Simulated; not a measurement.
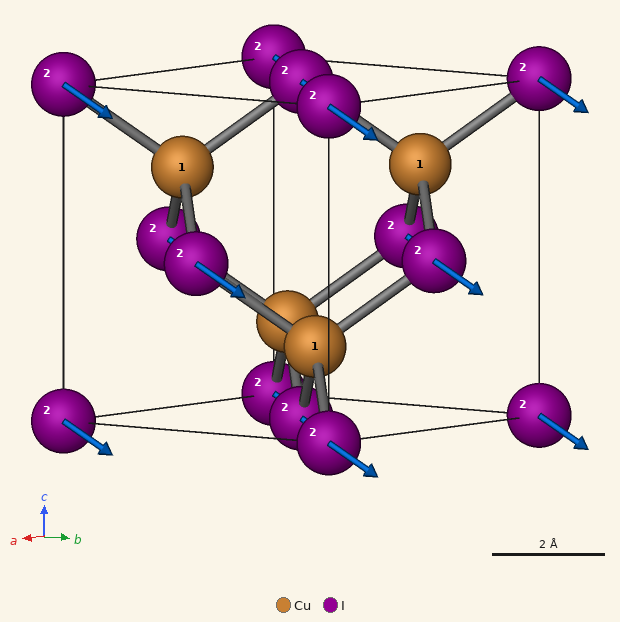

A crystal of CuI (F-43m): the whole I sublattice is shifted rigidly, towards the nearest copy of atom 1 (Cu) at 2.625 Å, all else fixed. The picture shows the reference cell. The blue arrows give the direction of positive displacement. The picture is a ball-and-stick view of the conventional cell (4 times the calculation's cell), seen from a free direction. Lengths and directions refer to the drawn axes.

Level of theory: DFT r2SCAN, scalar-relativistic, plane waves, PAW. (plane-wave cutoff 500 eV; k-point mesh 8 × 8 × 8; occupations gaussian; smearing width 0.05 eV; no spin polarisation). Energies (free energies at the smearing named) are counted from the cell as listed in its source, which wasn't relaxed.

```
CELL_PARAMETERS angstrom
0.00000 3.03150 3.03150
3.03150 0.00000 3.03150
3.03150 3.03150 0.00000
ATOMIC_POSITIONS crystal
Cu 0.75000 0.75000 0.75000
I 0.00000 0.00000 0.00000
```

Q: What energies does the calculation give (the displacement: −0.200, −0.150, −0.100, −0.050, 0.000, 0.050, 0.100, 0.150, 0.175, 0.200 Å)?

A:
| displacement (Å) | energy change (meV/cell) |
| --- | --- |
| −0.200 | 32.4 |
| −0.150 | 19.9 |
| −0.100 | 9.6 |
| −0.050 | 2.6 |
| 0.000 | 0.0 |
| 0.050 | 3.2 |
| 0.100 | 14.1 |
| 0.150 | 35.2 |
| 0.175 | 50.4 |
| 0.200 | 69.2 |

The lowest computed point lies at the displacement 0.00 Å (0.0 meV/cell). The end points stand at 32.4 meV/cell (−0.20 Å) and 69.2 meV/cell (0.20 Å). A fit over the points gives a curvature at zero of about 2.4 eV/Å² per cell. The well is lopsided: at ±0.200 Å the energy is 2.1 times higher on the positive side. At the highest point the shortest interatomic distance is 2.42 Å, against 2.62 Å in the reference. The distortion takes the space group from F-43m to R3m.

As a plot:

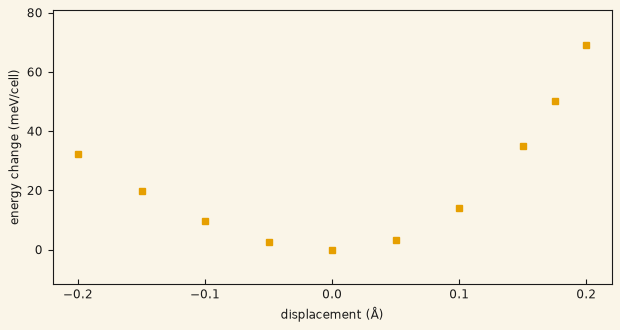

Cost: 10 of the runs behind this (r2SCAN single point; inputs of 2 atoms) took 9.2 to 18 s of wall time each (median 12 s), on one thread of virtual AMD Turin (Zen 5). Launch command: `dft run input.yaml --threads 1 --pin off --max-ram 2560MiB --backend cpu --events-out ev --progress --plain --runs-dir out`. The hosts were shared, so the times are rough. The program was a development build.
